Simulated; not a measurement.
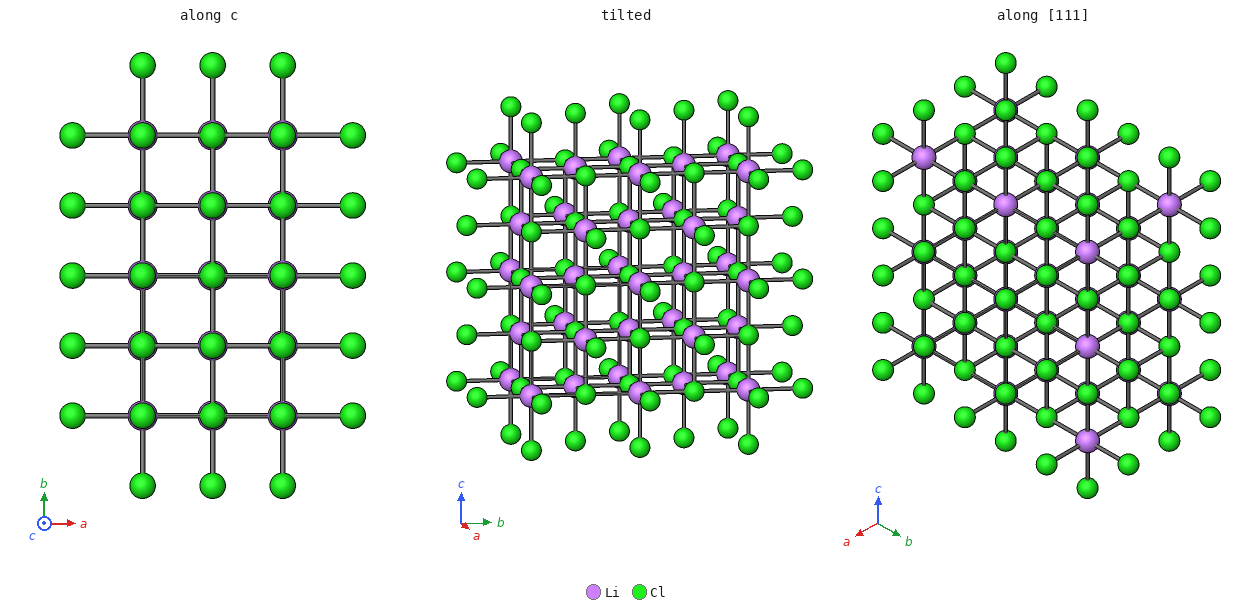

The crystal in a ball-and-stick representation, seen along the c axis, slightly off an axis and along [111]. A 1×2×2 array of cells is drawn; the conventional unit cell has the solid edges. A few atoms beyond the faces are included.

- The compound is LiCl.
- It is face-centred cubic, space group Fm-3m (No. 225).
- This arrangement goes by the name rock salt (NaCl type).
- Counting shared atoms by their share gives 4 Li, 4 Cl, or 8 atoms.
- Li is linked to six Cl in an octahedral arrangement. The neighbours of Cl are six Li in an octahedral arrangement.
- The bonds build a three-dimensional framework.

It derives from a structure as deposited in the Crystallography Open Database. Earlier steps of the study may have refined or changed the cell and positions. It was run through an electronic-structure code as a DFT input.

Timing: the PBEsol single point behind this (16 atoms in its input) took 2 s (wall time) on 4 threads (processor not recorded). The program was a development build.
